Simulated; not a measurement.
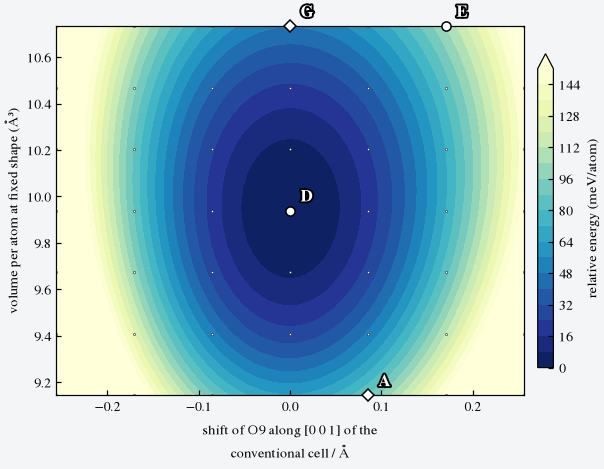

ZrO₂ (Pnma, No. 62; 12 atoms in the cell). The energy is mapped over a free internal coordinate and the cell. First axis: shift of O9 along [0 0 1] of the conventional cell, Cartesian (0 0 1), its symmetry partners moved as symmetry demands (measured in the relaxed cell). Second axis: volume per atom at fixed shape. Nothing is relaxed (all other coordinates fixed). Grid: 7 × 7 points. Points are written as (first, second). Energies: meV/atom, counted from the lowest grid point. All numbers below come from DFT PBEsol, scalar-relativistic, plane waves, PAW. Settings: cutoff 520 eV, k-mesh 4×8×4 in the order of the run's cell vectors, gaussian smearing 0.05 eV, no spin polarisation.

Drawn: filled contours, dots at the grid points, one colour for all values above the top of the scale, lettered points. Between grid points the surface is interpolated.

### Is G the lowest point of the computed grid?

No. G lies 48 meV/atom above the lowest grid point, which is at (0.000 Å, 9.939 Å³).

### Rank the lettered points by energy, lowest first.

D (0 meV/atom), G (48 meV/atom), A (88 meV/atom), E (104 meV/atom).

PAW datasets: the set soft_1.

Run time: a run of the calculation behind this (12 atoms in its input) took 11 min on 4 threads of Arm Neoverse N1. The command was `dft run input.yaml --threads 4 --pin off --max-ram 8192MiB --backend cpu --events-out ev --progress --plain --runs-dir out`. The host was shared, so the time is rough. The program was a development build.
